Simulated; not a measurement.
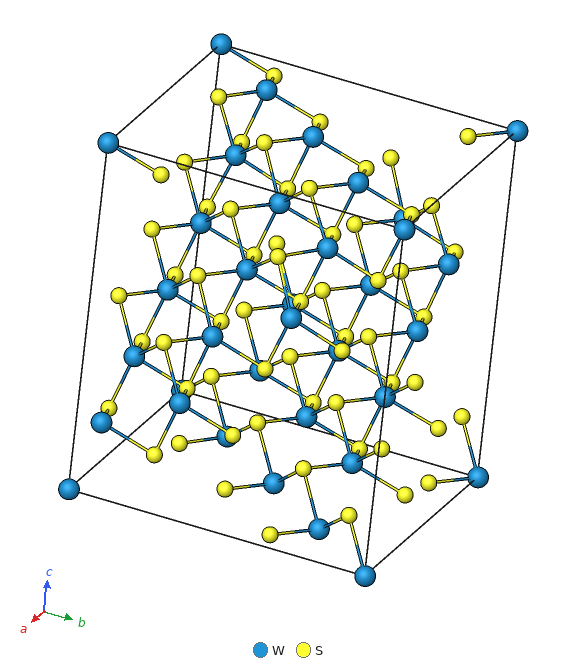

Structure drawing (ball-and-stick), viewed slightly off an axis. The simulation cell is drawn as a box.

The lattice constants are a = 12.276 Å, b = 12.276 Å, c = 13.461 Å, α = 100.03°, β = 108.53°, γ = 117.43°.

The composition is W23S48.

Which Bravais lattice does it have?

Answer. Base-centred monoclinic.

How many neighbours does W have, and of what kind?

Answer. Six S in a trigonal prismatic arrangement at about 2.3 to 2.5 Å. Some metal-metal contacts may not be counted.

What extended units do the bonds make?

Answer. The contacts within bonding distance build W23S48 layers parallel to (1-11).

The starting point was a structure listed in the Materials Project, repeated into a supercell with a point defect put in. The atoms were relaxed in a fixed cell with the program, DFT PBE, scalar-relativistic, plane waves, PAW.

The PBE relaxation behind this (71 atoms in its input) took 1.7 min of wall time on 4 threads of Arm Neoverse V1, with a peak memory of 3.4 GiB. The host was shared, so the time is rough. The program was a development build.
